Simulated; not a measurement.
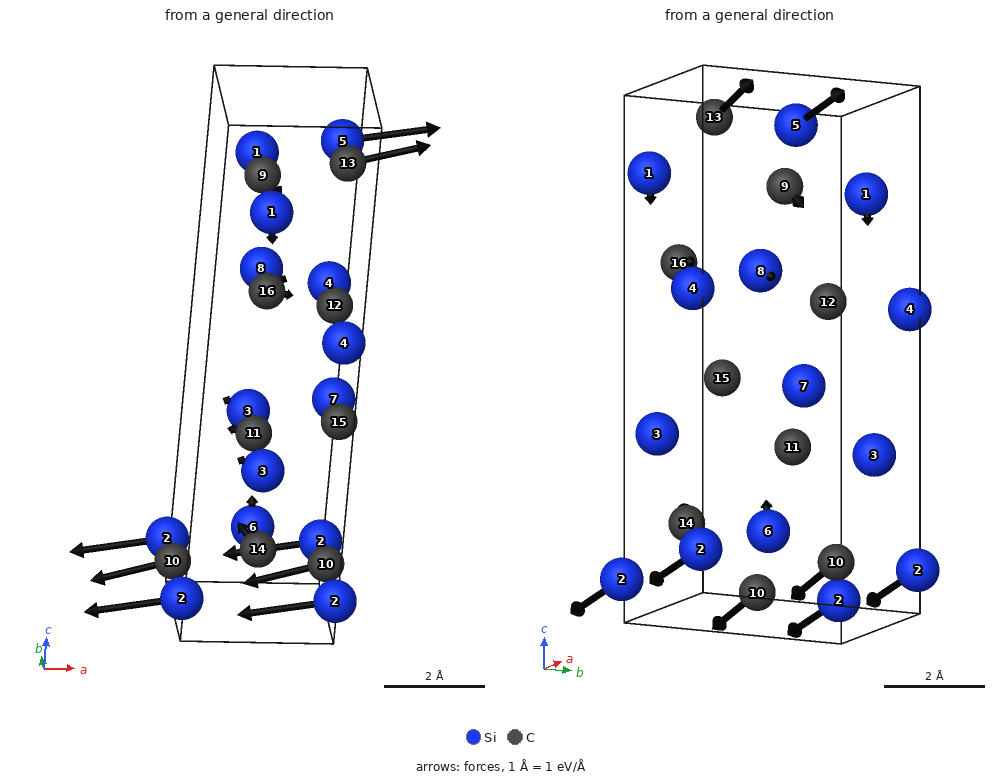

A spheres-only picture of a crystal structure, seen from two general directions. The parallelepiped is the simulation cell. The arrows are the computed forces on the atoms.

System: SiC. All computed values are from the program, DFT PBE, scalar-relativistic, plane waves, PAW. Settings: wavefunction cutoff 420 eV, k-grid 9×5×3, Gaussian smearing of 0.05 eV, no spin polarisation.

Q: Has this structure been optimised to equilibrium?

A: No. The atoms still feel forces of up to about 1.6 eV/Å, far above a usual threshold of 0.01 to 0.03 eV/Å.

It derives from a structure as deposited in the Crystallography Open Database. The cell was then strained or its atoms displaced on purpose. An electronic-structure calculation with the program was run on it.

Run time: the PBE single point behind this (16 atoms in its input) needed 8.1 s on 2 threads of Intel Xeon 6975P-C (Granite Rapids), with a peak memory of 0.58 GiB. The host was shared, so the time is rough. The program was a development build.
